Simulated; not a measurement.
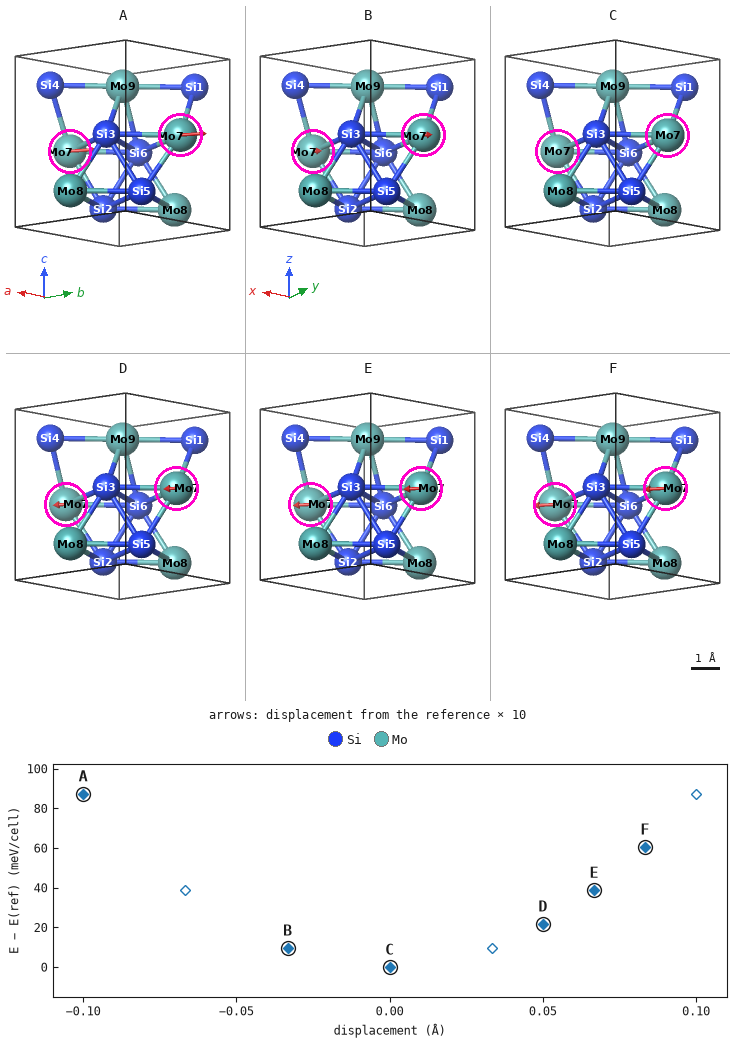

Energy scan for crystalline Si$_{2}$Mo (P6_222), in which Mo7 (one in each cell of 9 atoms) is moved along Cartesian [1 -1 0], all else fixed. The lettered frames are marked on the plot. Hollow markers are points alike by symmetry, not computed again. Style: ball-and-stick. Shown: the cell of the calculation, from a free direction. The ringed atoms are those of the scanned coordinate. Red arrows: displacements from the reference.

The calculation used DFT PBEsol, scalar-relativistic, plane waves, PAW. Settings: plane-wave cutoff 420 eV; k-point mesh 12 × 12 × 6; occupations gaussian; smearing width 0.15 eV; no spin polarisation. Energies (free energies at the smearing named) are counted from the relaxed crystal.

### Describe the profile.

Of the computed points the lowest is at the displacement 0.00 Å, 0.0 meV/cell. At the ends of the scan the energy is 87.4 meV/cell (−0.10 Å) and 87.4 meV/cell (0.10 Å). A fit over the points gives a curvature at zero of about 17 eV/Å². The well is symmetric. At the highest point the shortest interatomic distance is 2.51 Å, against 2.55 Å in the reference. The distortion takes the space group from P6_222 to P1.

The computed points:

```
displacement (Å)  E − E(ref) (meV/cell)
         −0.1000                   87.4
         −0.0667                   38.8
         −0.0333                    9.7
          0.0000                    0.0
          0.0333                    9.7
          0.0500                   21.8
          0.0667                   38.8
          0.0833                   60.5
          0.1000                   87.4
```

Points that are alike by symmetry were computed once.

Cost: 6 of the runs behind this (PBEsol single point; inputs of 9 atoms) took 34 s to 2.7 min of wall time each (median 2.6 min), on 2 threads of Intel Xeon at 2.5 GHz (Skylake/Cascade Lake). Launch command: `dft run input.yaml --threads 2 --pin off --max-ram 5120MiB --backend cpu --events-out ev --progress --plain --runs-dir out`. The hosts were shared, so the times are rough. The program was a development build.
